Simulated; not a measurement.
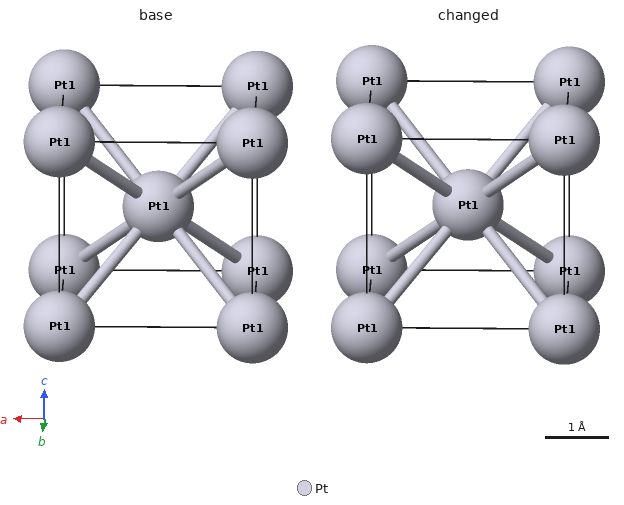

Left: a symmetric starting cell of Pt (made from another compound by putting Pt in place of Pd). Right: the same structure after one change, at the same scale. Style: ball-and-stick. Shown: the conventional cell (2 times the calculation's cell), from a free direction. Lengths and directions refer to the drawn axes.

Method: DFT PBE, scalar-relativistic, plane waves, PAW. Set-up: plane-wave cutoff 420 eV; k-point mesh 18 × 18 × 18; occupations gaussian; smearing width 0.1 eV; no spin polarisation.

What distinguishes the right structure from the left one?

Answer. All lengths are scaled by +2.3 % (volume +7.2 %), the atoms keeping their fractional coordinates. No relaxation follows. The starting cell wasn't computed here and needn't be at equilibrium, so the pressure needn't be due to the change alone.

How do the computed properties respond?

Answer. Near-neighbour distances before and after: Pt–Pt 2.688 → 2.751 Å. The space group stays Im-3m (No. 229). The pressure is −2.9 GPa (not all of it need come from the change, since the unchanged cell can be under pressure at this level too). All forces vanish by symmetry.

Timing: the PBE single point behind this took 4.8 s on one thread (processor not recorded). Command: `dft run input.yaml --threads 1 --pin off --max-ram 1331MiB --backend cpu --events-out ev --progress --plain --runs-dir out`. The program was a development build.
